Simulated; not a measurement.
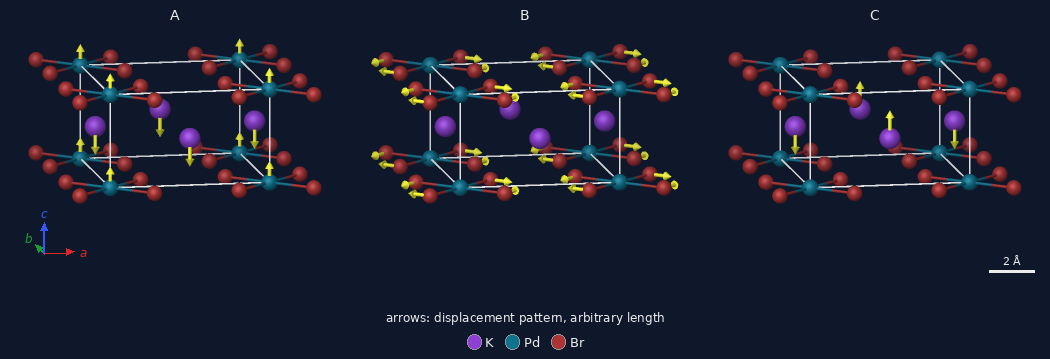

Modes of crystalline K₂PdBr₄, space group P4/mmm (No. 123), at the zone centre. The yellow arrows give the relative displacements of the atoms. A ball-and-stick model of the cell of the calculation, seen slightly off an axis. Only the shorter bonds are drawn.

The calculation used an electronic-structure code, DFT PBEsol, scalar-relativistic, plane waves, PAW.

Frequencies are those without the non-analytic (LO–TO) term.

**Give the symmetry species and the selection rules of each.**

A is A₂u, infrared-active by symmetry (93 cm⁻¹). B is B₁g, Raman-active by symmetry (118 cm⁻¹). C is B₂u, silent by symmetry (neither infrared- nor Raman-active) (94 cm⁻¹). The crystal has a centre of inversion, so no mode is both.

Run time: the PBEsol phonon run behind this took 62 s of wall time on 2 threads of Arm Neoverse V2, with a peak memory of 0.7 GiB. The host was shared with other jobs. The program was a development build.
